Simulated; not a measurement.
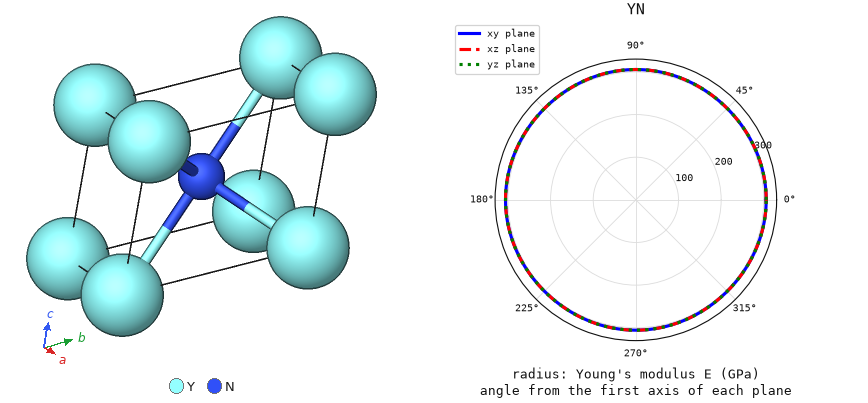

The picture above shows the Young's modulus as a function of direction in the xy, xz and yz planes for YN, space group Fm-3m (No. 225). The cell is drawn beside the plot.

Structure:
```
CELL_PARAMETERS angstrom
0.00000 2.43850 2.43850
2.43850 0.00000 2.43850
2.43850 2.43850 0.00000
ATOMIC_POSITIONS crystal
Y 0.00000 0.00000 0.00000
N 0.50000 0.50000 0.50000
```

Computed with an electronic-structure code: plane-wave DFT, no spin polarisation; elastic constants in Voigt order on the axes of the given cell. Level: PBE.

- k mesh: 7×7×7
- occupations: Fermi–Dirac
- smearing width: 0.05 eV
- potentials: built-in PAW
- wave cutoff: 420 eV
- density cutoff: 1680 eV
- program settings: xc grid level 2, xc grid task forces

### Between which limits does E lie over all directions?

Over all directions E runs from 302 to 306 GPa, a ratio of 1.01, so the solid is nearly isotropic.

### What is E along the Cartesian axes and along their diagonal?

E is 306 GPa along x, y and z alike, and 302 GPa along the body diagonal x + y + z.

Note: cell stressed by over 3 GPa.

The PBE elastic-constant run behind this (2 atoms in its input) took 2.3 s on 2 threads of Arm Neoverse V2, with a peak memory of 0.26 GiB. Command: `dft run input.yaml --threads 2 --pin off --max-ram 5632MiB --backend cpu --events-out ev --progress --plain --runs-dir out`. The host was shared, so the time is rough. The program was a development build.
